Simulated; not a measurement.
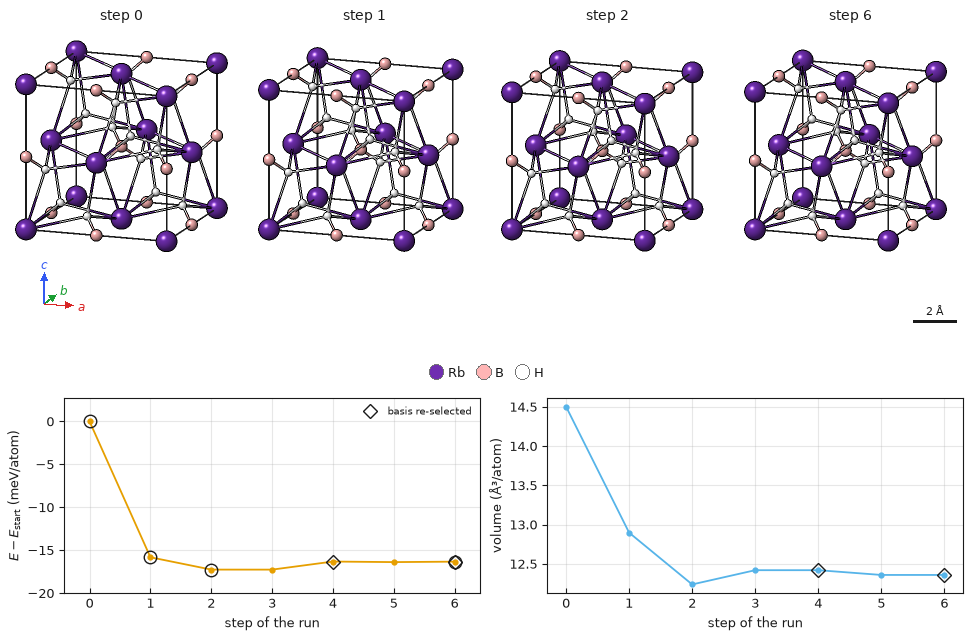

Frames of a relaxation of crystalline RbBH$_{4}$ (built on the database structure type), marked on the history of the run. The picture is a ball-and-stick view of the conventional cell (4 times the calculation's cell), seen slightly off an axis. Lengths and directions refer to the drawn axes.

The calculation used an electronic-structure code, DFT, LDA, plane waves, PAW.

The input:
```yaml
crystal:
  lattice:
    - [0.0, 3.5171841588, 3.5171841588]
    - [3.5171841588, 0.0, 3.5171841588]
    - [3.5171841588, 3.5171841588, 0.0]
  atoms:
    - { symbol: Rb, position: [0.0, 0.0, 0.0] }
    - { symbol: B, position: [0.5, 0.5, 0.5] }
    - { symbol: H, position: [0.6010424225, 0.6010424225, 0.6010424225] }
    - { symbol: H, position: [0.1968727325, 0.6010424225, 0.6010424225] }
    - { symbol: H, position: [0.6010424225, 0.6010424225, 0.1968727325] }
    - { symbol: H, position: [0.6010424225, 0.1968727325, 0.6010424225] }
kpoints:
  mp_grid: { grid: [6, 6, 6] }
hamiltonian:
  xc: lda
scf:
  occupations: { method: fermi_dirac, width: 0.02 }
relax:
  f_tol: 0.005
  cell: {}
output:
  write_density: true
  write_potential: true
  elf: true
  volumetric_format: npy
```

Launched with:
```bash
dft run input.yaml --threads 4 --pin off --max-ram 5529MiB --backend cpu --events-out ev --progress --plain --runs-dir out
```

What happens along the run?

Answer. The largest moves relative to the cell, 0.064 Å, are those of H3, H4, H5 and H6. H6 goes along [−1 1 1]. B and Rb stay in place. Cell: a = b = c 7.034 → 6.669 Å (−5.2 %). Volume −14.8 %. Near-neighbour distances that change, for instance: Rb1–H3 2.981 → 2.810 Å. The space group stays F-43m (No. 216). After 4 accepted moves (6 points after the start) the energy has fallen by 16.3 meV per atom. The largest force component goes from 0.058 to 0.00028 eV/Å. Pressure: −1.77 GPa at the start and 0.00 GPa at the end. At 2 points the geometry stayed and the basis and grid were re-selected for the new cell (energy shift of 0.9 meV per atom at most each time). Cost: 3.5 s on 4 threads of Arm Neoverse V2, with other jobs on the host, peak memory 0.35 GiB. Energy changes below include the shifts from bases selected anew. From step 0 to 1: H atoms move most (0.05 Å), volume −11.1 %, energy −15.8 meV per atom. From step 1 to 2: H atoms move most (0.02 Å), volume −5.1 %, energy −1.4 meV per atom. From step 2 to 6: volume +1.0 %, energy +0.9 meV per atom.
